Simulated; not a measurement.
Cu$_{3}$Ge

Input

```
crystal:
  lattice:
    - [2.7283738311, 0.0, 0.0]
    - [-1.3641869156, 2.3628410488, 0.0]
    - [0.0, 0.0, 8.269485]
  atoms:
    - { symbol: Ge, position: [-0.000268, -0.000662, 0.00477] }
    - { symbol: Cu, position: [0.672921, 0.333166, 0.259225] }
    - { symbol: Cu, position: [0.651429, 0.311946, 0.73622] }
    - { symbol: Cu, position: [-0.00773, 0.004992, 0.504419] }
hamiltonian:
  xc: pbesol
  pseudopotentials: { kind: paw }
kpoints:
  mp_grid: { grid: [11, 11, 4] }
scf:
  occupations: { method: fermi_dirac, width: 0.05 }
output:
  forces: true
  stress: true
  eigenvalues: true
  write_density: true
  write_potential: true
  elf: true
  volumetric_format: npy
```

Command:

```sh
dft run input.yaml --threads 2 --pin off --max-ram 5632MiB --backend cpu --events-out ev --progress --plain --runs-dir out
```

Below, planes, directions and counts refer to the conventional cell (a = 2.73 Å, b = 2.73 Å, c = 8.27 Å, α = 90.00°, β = 90.00°, γ = 120.00°).

Space group P1; a structure from a database of computed crystals, not necessarily the ambient phase; changed on purpose from its base cell (atoms moved at random by about 0.05 A); not relaxed (largest force 0.5 eV/Å); computed pressure about −5 GPa in this cell.

Theory: Kohn-Sham DFT of a periodic cell, PBEsol, built-in PAW.

Q: What will maps of the electron localisation function show?

A: Cu–Cu (2.47 Å): the ELF is about 0.20 at the midpoint: no localised pair shows between them.
Cu–Ge (2.64 Å): the ELF is about 0.35 at the midpoint.
Cu–Cu (2.59 Å): the ELF is about 0.25 at the midpoint: no shared electron pair shows on this line.
Cu–Ge (2.70 Å): the ELF is about 0.35 at the midpoint.

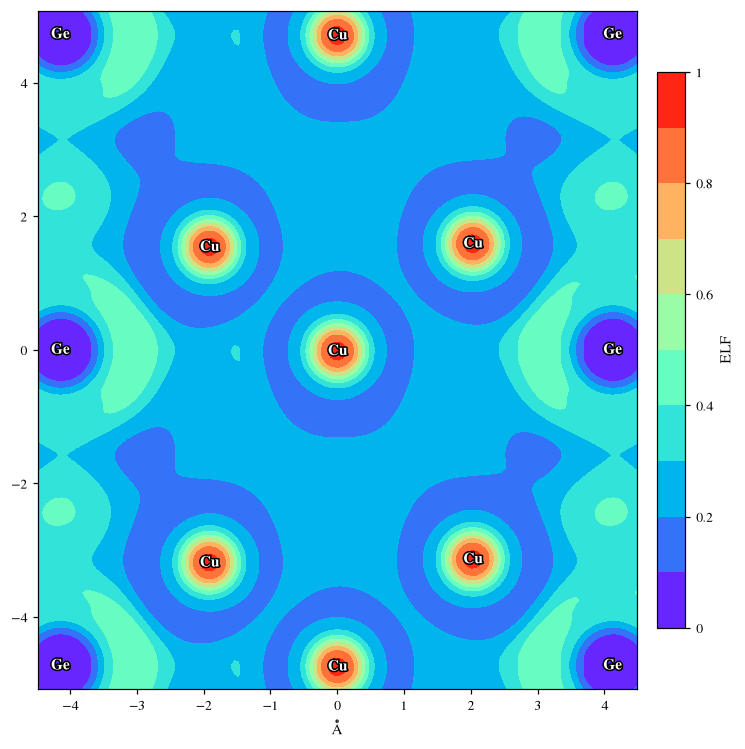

Computed electron localisation function on the (110) plane of the conventional cell. 

Core electrons are frozen (PAW), and the valence fields are smoothed inside the atomic spheres.
